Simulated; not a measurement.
# InP: single-point calculation

The run: single-point calculation of InP (2 atoms in the cell). Method and program: DFT r2SCAN, scalar-relativistic, plane waves, PAW, no spin polarisation.

The structure derives from a Materials Project entry. It belongs to a series of runs on one base structure; here: band edges and mean potential of the bulk. Figures and captions count atoms from 1; the log counts them from 0 in places.

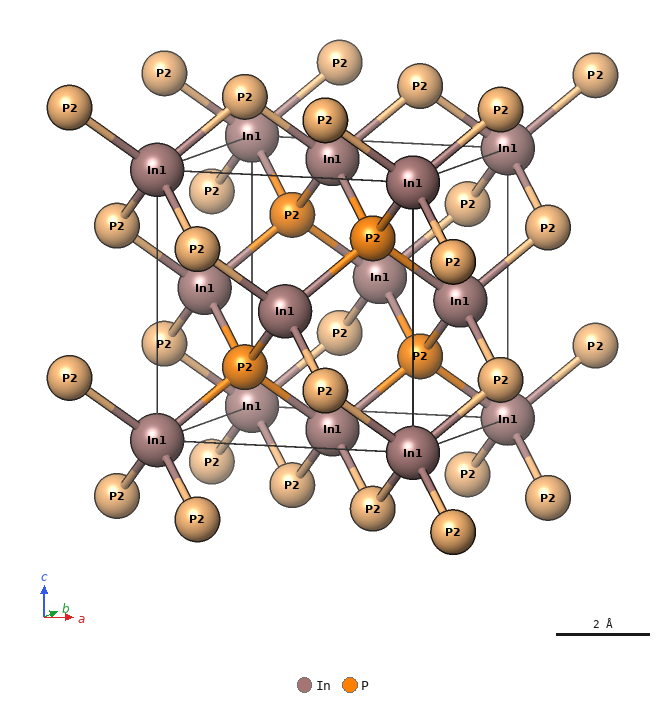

**Figure 1.** The structure as given in the input (ball-and-stick view of the cell 4 times as large as that of the calculation, set on its symmetry axes, seen slightly off an axis; neighbours outside the cell are drawn fainter; atoms are numbered from 1 in the order of the input). Near neighbours in the crystal (not all of them lie inside the picture): In has 4 P at 2.56 Å; P has 4 In at 2.56 Å.

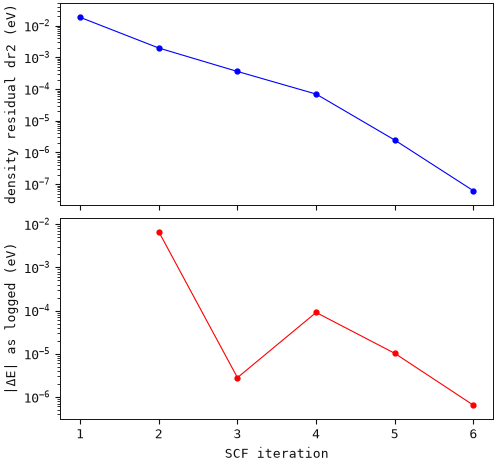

**Figure 2.** Convergence of the self-consistent field: density residual dr2 and size of the energy change against the SCF iteration. The residual falls at every step.

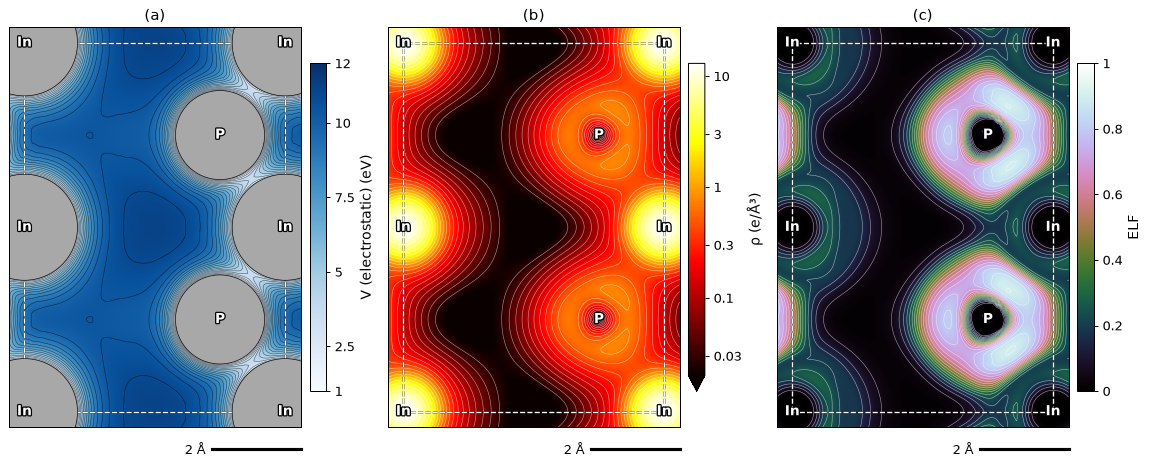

**Figure 3.** (a) electrostatic potential energy of an electron; (b) valence pseudo-density; (c) ELF on the (110) plane of the conventional cell. Grey discs, where drawn, cover atomic cores. The section cuts through In and P sites. In–P (2.56 Å): ρ at the midpoint is about 0.45 e/Å³; the ELF is about 0.55 at the midpoint. Away from the nuclei the density in this plane falls to 0.01 e/Å³ at its lowest. Outside the cores the potential energy rises away from the atoms and is highest about 2.5 Å from the nearest atoms; outside the discs it spans about 10 eV, and its zero is arbitrary. The plotted fields are those of the smooth pseudo-waves, so they aren't physical inside the PAW spheres.

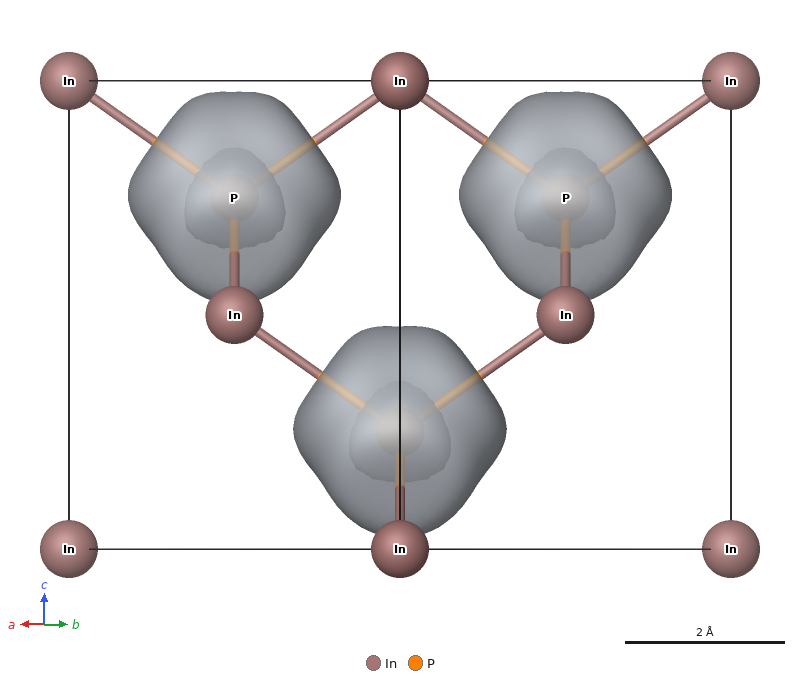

**Figure 4.** Isosurface of the ELF at 0.65 (grey), seen along [110]. Core shells and regions of very low density are left out. Sticks mark near contacts. The outline is the cell set on symmetry axes. Profiles from the grid: In–P (2.56 Å): the ELF is about 0.55 at the midpoint.

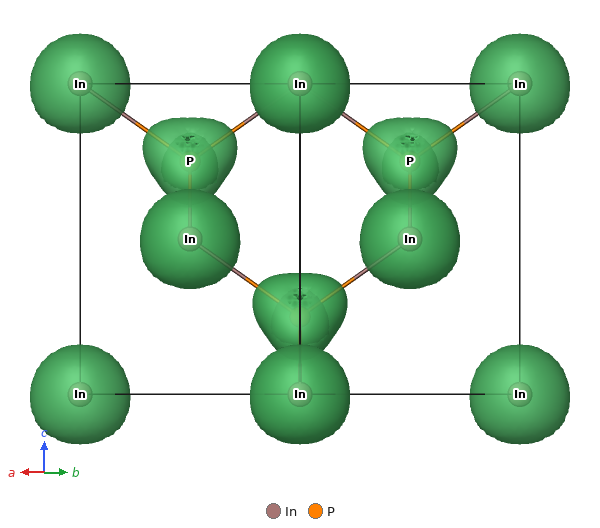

**Figure 5.** Isosurface of the valence pseudo-density at 0.6 e/Å³ (green), seen along [110]. Sticks mark near contacts. The outline is the cell set on symmetry axes. At this value the density breaks into separate islands; it holds about 60 % of the electrons treated as valence (semicore included). It is pinched off along the In–P (2.56 Å) contacts. On the grid the lowest density along these lines, outside the cores, is 0.44 e/Å³ (In–P, 2.56 Å).

These pictures come from the run below.

Input:
```yaml
crystal:
  lattice:
    - [0.0, 2.9537474523, 2.9537474523]
    - [2.9537474523, 0.0, 2.9537474523]
    - [2.9537474523, 2.9537474523, 0.0]
  atoms:
    - { symbol: In, position: [0.0, 0.0, 0.0] }
    - { symbol: P, position: [0.75, 0.75, 0.75] }
basis:
  ecutwfc: 500
kpoints:
  mp_grid: { grid: [8, 8, 8] }
  band_path: { path: [VBM, CBM], npoints: 2 }
hamiltonian:
  xc: r2scan
scf:
  occupations: { method: gaussian, width: 0.02 }
output:
  forces: true
  stress: true
  eigenvalues: true
  write_density: true
  write_potential: true
  elf: true
  volumetric_format: npy
```

Launch command:
```bash
dft run input.yaml --threads 8 --pin off --max-ram 20480MiB --backend cpu --events-out ev --progress --plain --runs-dir out
```

Output:
```
Engine: dft, x86_64-unknown-linux-gnu
Pseudopotentials: kind: paw
Pseudopotential: In, paw, valence charge 13, recommended cutoff 500 eV (meta_gga), In.paw
Pseudopotential: P, paw, valence charge 5, recommended cutoff 500 eV (meta_gga), P.paw
Functional definition: r2SCAN
  parameter k0 = 0.174
  parameter k1 = 0.065
  parameter a1 = 4.9479
  exchange = r2scan_x(k0 = k0, k1 = k1, a1 = a1)
  correlation = r2scan_c
Crystal: 2 atoms, lattice volume = 51.541 Å³
Basis set: ecut = 500 eV, 1363 PW (Γ), exchange–correlation on 128×128×128 points (64 copies of the dense FFT grid, shifted against one another)
Bands: 13, of which v1, the nominal top of the filled ones, is band 9 counted from 1 (8 counted from 0)
Symmetry: 24 space group operations
Space group: F-43m (ITA 216), of the structure as read, at distance tolerance 3.7e-5 Å
k-points: 29 of 512 (time reversal used)
Non-local potential: In, projectors of the file, l = 0: 2, l = 1: 2, l = 2: 2, l = 3: 2
Non-local potential: P, projectors of the file, l = 0: 2, l = 1: 2, l = 2: 2
PAW form: soft (Blöchl's): semilocal exchange-correlation on the pseudo side does not see the compensation charge
PAW frozen core: In, regenerated for the run's functional (the file was generated under x = pbe(κ = 0.804, μ = 0.2195149727645171), c = pbe(β = 0.06672455060314922))
PAW frozen core: P, regenerated for the run's functional (the file was generated under x = pbe(κ = 0.804, μ = 0.2195149727645171), c = pbe(β = 0.06672455060314922))
PAW one-centre angular grid: In, 590 points (default); XC on 289 of its mesh's 2783 points in the sphere
PAW one-centre angular grid: P, 302 points (default); XC on 160 Gauss nodes
Initial density: superposition of atomic densities (neutral atoms: chi_scale 0, normalization atom), corrected by the library's trained network
Initial wavefunctions: pseudopotential atomic-orbital guess
Functional: x = r2scan, c = r2scan; τ floored in thin density (d = 2e-4 eV/Å³)
SCF iter   1: F=—  HF=-6371.731244 eV  |F-HF|=—  |Δ(HF+E_count)|=         —  Δρ=6.81e-3  dr2=1.83e-2  dr2_τ=1.03e-2  ethr=1.77e-3  ⟨swp⟩=6.3  Hψ=2638  notcnv=0
preconditioner: auto → none  [insulator: Δε(μ)=0.967 eV  Ē_g=15.466 eV  σ=0.020 eV  W_gap=1.00  n_scr=14 (ndim 8)  ℏωp=21.9 eV  f_vac=0.023  D(μ)=0.00/eV (n_scr^D=0)  ε∞_Penn≈3.0]
SCF iter   2: F=—  HF=-6371.737926 eV  |F-HF|=—  |Δ(HF+E_count)|=   6.68e-3  Δρ=1.82e-3  dr2=1.97e-3  dr2_τ=1.14e-4  ethr=1.02e-4  ⟨swp⟩=3.0  Hψ=1089  notcnv=0
SCF iter   3: F=—  HF=-6371.737929 eV  |F-HF|=—  |Δ(HF+E_count)|=   2.79e-6  Δρ=1.08e-3  dr2=3.59e-4  dr2_τ=1.08e-5  ethr=1.10e-5  ⟨swp⟩=3.0  Hψ=746  notcnv=0
SCF iter   4: F=—  HF=-6371.738019 eV  |F-HF|=—  |Δ(HF+E_count)|=   9.02e-5  Δρ=4.72e-4  dr2=6.96e-5  dr2_τ=1.25e-6  ethr=2.00e-6  ⟨swp⟩=1.7  Hψ=433  notcnv=0
SCF iter   5: F=—  HF=-6371.738029 eV  |F-HF|=—  |Δ(HF+E_count)|=   1.02e-5  Δρ=8.93e-5  dr2=2.46e-6  dr2_τ=5.67e-8  ethr=3.87e-7  ⟨swp⟩=2.1  Hψ=610  notcnv=0
SCF iter   6: F=-6371.738030 eV  HF=-6371.738029 eV  |F-HF|=1.51e-8  |Δ(HF+E_count)|=   6.43e-7  Δρ=1.36e-5  dr2=6.20e-8  dr2_τ=1.66e-9  ethr=5.56e-10  ⟨swp⟩=10.4  Hψ=3249  notcnv=0
SCF 1 converged in 6 iterations: F = -6371.738030 eV  dr2 = 6.20e-8
  greatest PAW one-centre occupation: 0.981 electrons in one spin orbital (limit 2), on the In atom at site 0 (counted from 0), in its partial waves of l = 2
NSCF: frozen V_eff on 16 k-points
NSCF: frozen V_eff on 16 k-points
NSCF: frozen V_eff on 16 k-points
NSCF: frozen V_eff on 1 k-points
NSCF: frozen V_eff on 3 k-points
NSCF: frozen V_eff on 2 k-points
NSCF: frozen V_eff on 2 k-points
NSCF: frozen V_eff on 2 k-points
NSCF: frozen V_eff on 2 k-points
NSCF: frozen V_eff on 2 k-points
NSCF: frozen V_eff on 3 k-points
SCF converged after 6 iterations
Free energy (F): -6371.738030 eV
Harris-Foulkes:  -6371.738029 eV  (|F-HF|=1.51e-8)
Internal energy: -6371.738030 eV  (E = F + TS)
E sigma→0 (E₀):  -6371.738030 eV
Fermi energy:    7.032878 eV
--- Per-component energies (eV) ---
  E_band       = -66.053170
  E_kinetic    = 312.652746
  E_local      = -1413.966762  (includes V_loc(G=0)·N_el)
  E_nonlocal   = 401.510951
  E_hartree    = 558.425727
  E_xc         = -258.752799
  E_vxc        = -170.893248  (∫ρ·V_xc dr)
  E_paw        = -4761.381897  (= ΣΔE_a)
  E_vpaw       = -322.416554  (= ΣTr[D̂ρ^β])
  E_aug_tail   = 0.000008  (compensation charges beyond the density's cutoff)
  E_vtau       = 10.211641  (kinetic-family band-sum trace: ∫τ·v_τ [+ j·A + Jᵃ·Aᵃ] dr)
  E_ewald      = -1211.100709
  E_core_change = 0.874704  (= ΣΔE_core)
  E_smearing   = -0.000000  (= −TS)
  E_closure    = 0.000000  (closes the sum)
  Σ components = -6371.738030   (vs F -6371.738030, Δ=0.00e0)
--- Forces (eV/Å), atoms counted from 1 ---
  atom   1  In    -0.00000000    -0.00000000     0.00000000
  atom   2  P      0.00000000     0.00000000     0.00000000
  max |Σ_I F_I| component: 1.11e-16 eV/Å
--- Stress (GPa, compression-positive) ---
       -0.023799      -0.000000      -0.000000
       -0.000000      -0.023799       0.000000
       -0.000000       0.000000      -0.023799
  P = ⅓ Tr σ = -0.0238 GPa (-0.238 kbar)
--- Band table (eV; the first three rows and the last of 29) ---
  k-point 0: bands = ["-8.1424", "-8.1424", "-8.1424", "-7.9866", "-7.9866", "-5.3147", "6.5194", "6.5194", "6.5194", "7.5459", "10.9455", "10.9455", "10.9455"]
  k-point 1: bands = ["-8.1615", "-8.1350", "-8.1350", "-7.9864", "-7.9864", "-5.1339", "5.0225", "6.3355", "6.3355", "8.4555", "11.0939", "11.2251", "11.2251"]
  k-point 2: bands = ["-8.2050", "-8.1192", "-8.1192", "-7.9838", "-7.9838", "-4.6310", "3.0813", "5.9647", "5.9647", "8.6180", "11.6520", "11.6520", "12.1979"]
  k-point 28: bands = ["-8.2972", "-8.0810", "-8.0464", "-8.0060", "-7.9714", "-2.8694", "0.9063", "3.5597", "3.6250", "11.0901", "11.2056", "12.4931", "13.0939"]
```

Results in brief:

```tsv
quantity	value
outcome	converged
space group (tolerance 0.01 Å)	F-43m (216)
electrons treated	18
free energy	−6371.7380 eV
Fermi energy	7.033 eV
gap on the k-point mesh	1.03 eV
gap on the band path	1.03 eV
pressure	−0.02 GPa
largest force (length of the vector)	under 0.001 eV/Å
hardware	8 threads of Intel Xeon @ 2.70GHz, 189 GiB of memory available, shared host
wall time	3.1 s (CPU time 14 s)
peak memory	0.54 GiB
```
